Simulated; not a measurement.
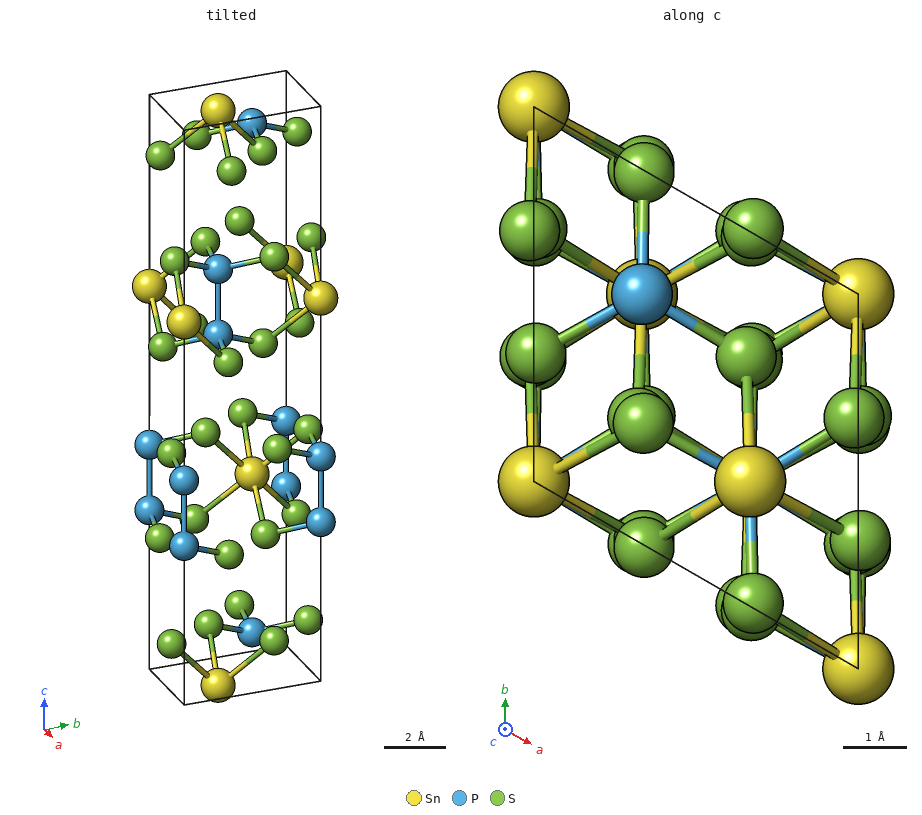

We look at a ball-and-stick model of the crystal slightly off an axis and along the c axis. One conventional unit cell is framed, with atoms on its boundary repeated.

SnP₂S₆, space group R3 (No. 146), a = 6.016 Å, b = 6.016 Å, c = 19.484 Å, α = 90.00°, β = 90.00°, γ = 120.00°. The model was built from a structure listed in the Materials Project. Earlier steps of the study may have refined or changed the cell and positions. It was run through an electronic-structure code as a DFT input.

This one geometry was computed with an electronic-structure code (DFT, plane waves, PAW) at six levels of theory: dielectric-dependent PBE0 (fraction 1/eps_inf of PBE), PBE with spin-orbit coupling, PBE0, LC-wPBE, PBE and LDA.

> Which level gives the highest pressure at this volume, and what does that say about its equilibrium volume?

Highest: PBE with spin-orbit coupling (2.8 GPa) and PBE (2.8 GPa), which points to the largest equilibrium volume. Lowest, with the smallest volume: LC-wPBE (-3.1 GPa). Levels within 0.5 GPa of each other can't be told apart.

> How does the band gap change with the level of theory?

LDA: a gap of 1.07 eV, indirect; PBE with spin-orbit coupling: a gap of 1.25 eV, indirect; PBE: a gap of 1.25 eV, indirect; dielectric-dependent PBE0 (fraction 1/eps_inf of PBE): a gap of 2.17 eV, indirect; PBE0: a gap of 2.85 eV, indirect; LC-wPBE: a gap of 7.03 eV, indirect.

> Collect the results in a table.

| level | cutoff (eV) | k-mesh of the run's cell | gap (eV) | pressure (GPa) |
| --- | --- | --- | --- | --- |
| dielectric-dependent PBE0 (fraction 1/eps_inf of PBE) | 420 | 4×4×4 | 2.17 | 1.2 |
| PBE with spin-orbit coupling | 420 | 6×6×6 | 1.25 | 2.8 |
| PBE0 | 420 | 4×4×4 | 2.85 | 0.0 |
| LC-wPBE | 420 | 4×4×4 | 7.03 | -3.1 |
| PBE | 420 | 6×6×6 | 1.25 | 2.8 |
| LDA | 420 | 6×6×6 | 1.07 | -1.4 |

Gaps are taken on the k-mesh, the band path or extra points of each run.

Run times: 6 timed runs behind this (inputs of 9 atoms) needed 4.2 s to 2.1 min of wall time each (median 55 s), on 8 threads of Intel Xeon Platinum 8488C (Sapphire Rapids). For example: LDA single point, 4.2 s; PBE band structure, 7 s; LC-wPBE single point, 78 s; PBE0 single point, 2 min. Launch command: `dft run input.yaml --threads 8 --pin off --max-ram 12902MiB --backend cpu --events-out ev --progress --plain --runs-dir out`. This isn't a like-for-like benchmark. The hosts were shared, and the program was a development build.
